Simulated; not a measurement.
Cell and atoms:

```xyz
1
Lattice="1.9550 -3.6500 0.0000 1.9550 3.6500 0.0000 0.0000 0.0000 5.7000" Properties=species:S:1:pos:R:3 pbc="T T T"
Ba    0.0000    0.0000    2.8500
```

> Characterise the structure given above.

The element is barium. The cell holds one atom. Around each Ba lie six Ba at 3.91 to 4.14 Å. The bonds build Ba layers parallel to (001).

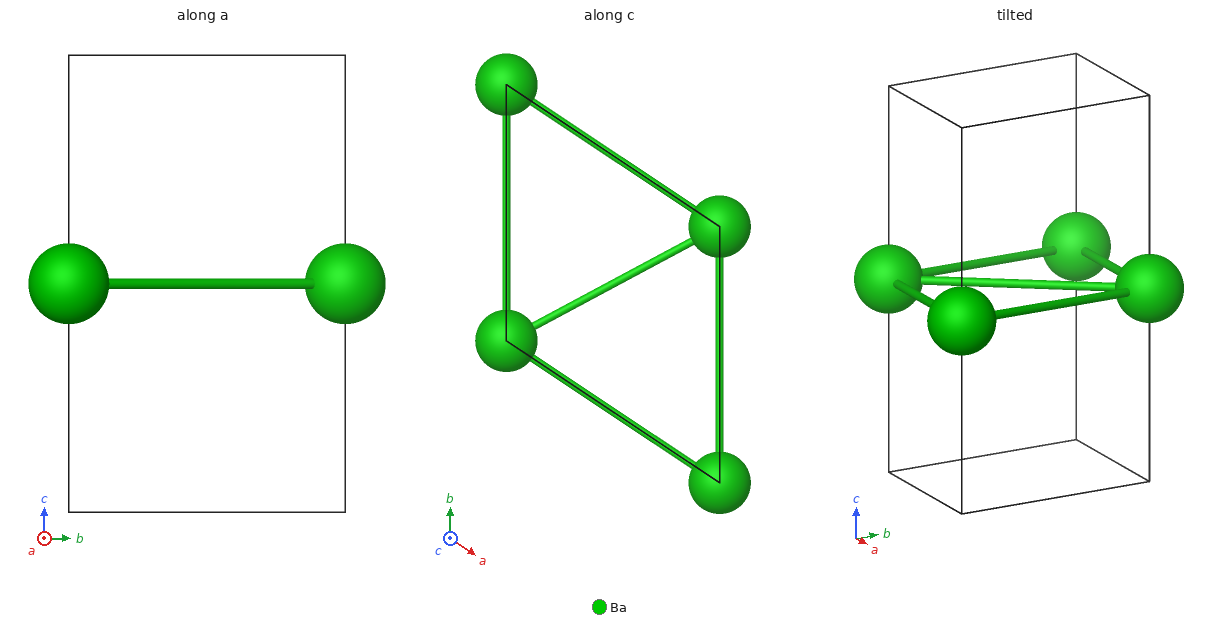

The crystal in a ball-and-stick representation, seen along the a axis, along the c axis and slightly off an axis. The edges of the simulation cell are marked.

The cell started as a structure as deposited in the Crystallography Open Database. Earlier steps of the study may have refined or changed the cell and positions. It went into a calculation with the program.

Run time: the LDA single point behind this took 6.5 s on one thread (processor not recorded). The program was a development build.
